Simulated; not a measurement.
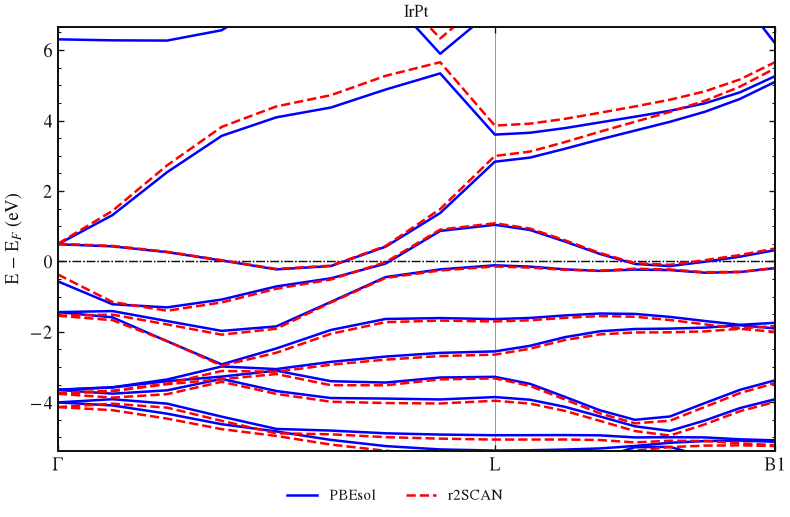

Band structures of IrPt, space group R-3m (No. 166), 2 atoms in the primitive cell (a = 2.785 Å, c = 13.499 Å (hexagonal axes)), by two methods on the same cell. Each is counted from its own Fermi level.

How do the methods compare?

Both give a metal. Levels within 1 eV of the Fermi level in either run differ by 0.03 eV on average and by 0.19 eV at most (at Γ). Filled levels 1 to 5 eV under it lie 0.09 eV higher on average in PBEsol than in r2SCAN.

Settings. PBEsol: all-electron LAPW, inner shells corrected to Dirac's equation, no spin polarisation, no spin-orbit coupling, 11×11×11 k mesh, Fermi-Dirac smearing of 0.05 eV. r2SCAN: all-electron LAPW, no spin polarisation, no spin-orbit coupling, 11×11×11 k mesh, Fermi-Dirac smearing of 0.05 eV.

In reduced coordinates of the cell that was run, L is (0.5, 0, 0) and B1 is (0.5, 0.188, −0.188). The cell is at −8 GPa in r2SCAN and −12 GPa in PBEsol. Spin-orbit coupling is left out, which matters for Pt and Ir. The cell comes from a database of computed structures, and whether it is the stable form of this composition wasn't checked.

Wall times with 2 atoms in the input: r2SCAN band structure, 2 min on one thread of Arm Neoverse V1; PBEsol band structure, 3.5 min on one thread of Intel Xeon at 2.5 GHz (Skylake/Cascade Lake). This isn't a like-for-like benchmark. The hosts were shared, so the times are rough. The program was a development build.
